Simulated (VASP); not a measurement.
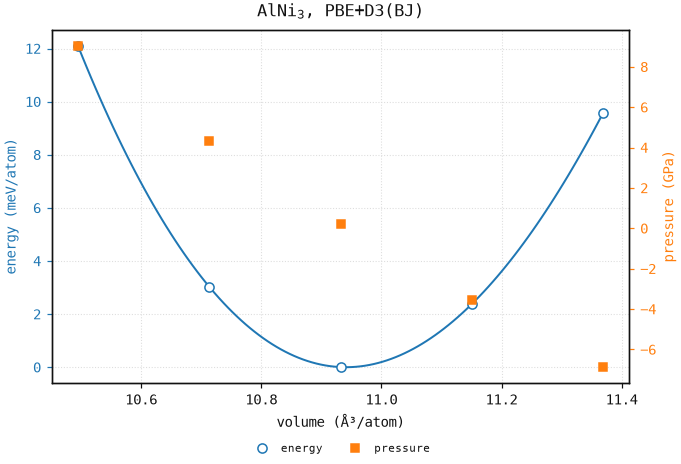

The figure shows the energy and pressure against volume for AlNi₃, space group Pm-3m (No. 221).

Cell as given: a = 3.523 Å, b = 3.523 Å, c = 3.523 Å, α = 90.00°, β = 90.00°, γ = 90.00°; 4 atoms.

Calculation (VASP 6.6.1): plane-wave DFT, collinear spins; energies at scaled volumes of the given cell, shape and fractions fixed, counted from the fit's minimum, third-order Birch-Murnaghan fit. Level: PBE with D3(BJ), collinear spin.

- k mesh: 8×8×8
- occupations: Fermi–Dirac
- smearing width: 0.05 eV
- potentials: VASP PAW PBE potentials, recommended
- wave cutoff: 520 eV

The numbers behind the figure:

```tsv
volume (Å³/atom)	energy (meV/atom)	pressure (GPa)
10.49	12.09	9.04
10.71	3.02	4.34
10.93	0.00	0.20
11.15	2.39	-3.53
11.37	9.59	-6.88
```

Timing: 5 timed runs behind this (PBE+D3(BJ) equation of state; inputs of 4 atoms) took 18 to 96 s of wall time each (median 19 s), on 2 MPI ranks of Intel Xeon 6975P-C (Granite Rapids). The hosts were shared with other jobs, which can slow a run.
